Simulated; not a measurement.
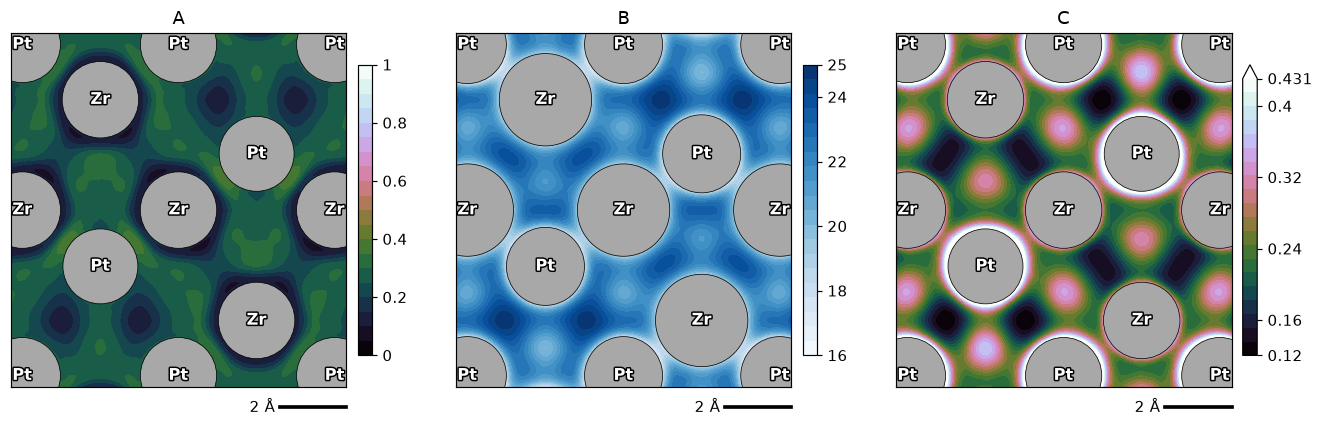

ZrPt3: 3 fields on the (110) plane of the conventional cell, with unlabelled colour scales. Grey discs cover the atomic cores.

Space group P6₃/mmc; a cell that goes back to a database of computed crystals (as listed there, or changed since), not necessarily the ambient phase; started from the database_194 prototype, which need not be the ambient phase.

All numbers below come from an electronic-structure code, DFT PBE, scalar-relativistic, plane waves, PAW.

```
CELL_PARAMETERS angstrom
5.72304 0.00000 0.00000
-2.86152 4.95630 0.00000
0.00000 0.00000 9.35353
ATOMIC_POSITIONS crystal
Zr 0.00000 0.00000 0.50000
Zr 0.00000 0.00000 0.00000
Zr 0.33333 0.66667 0.25000
Zr 0.66667 0.33333 0.75000
Pt 0.50000 0.50000 0.50000
Pt 0.50000 0.00000 0.50000
Pt 0.00000 0.50000 0.50000
Pt 0.50000 0.50000 0.00000
Pt 0.50000 0.00000 0.00000
Pt 0.00000 0.50000 0.00000
Pt 0.83004 0.66009 0.25000
Pt 0.33991 0.16996 0.25000
Pt 0.83004 0.16996 0.25000
Pt 0.16996 0.33991 0.75000
Pt 0.66009 0.83004 0.75000
Pt 0.16996 0.83004 0.75000
```

Question: The panels show electron localisation function, electrostatic potential energy of an electron and valence pseudo-density in some order. Assign them.

Answer: Panel A: electron localisation function. Panel B: electrostatic potential energy of an electron (low next to the atoms, rising into the space between them). Panel C: valence pseudo-density. From the grid: Zr–Pt (2.88 Å): the density is about 0.3 e/Å³ at the midpoint; the ELF is about 0.30 at the midpoint.

The PBE cell relaxation behind this (16 atoms in its input) took 16 min of wall time on one thread of Arm Neoverse V1, with a peak memory of 1.7 GiB. The command was `dft run input.yaml --threads 1 --pin off --max-ram 2560MiB --backend cpu --events-out ev --progress --plain --runs-dir out`. The host was shared, and the program was a development build.
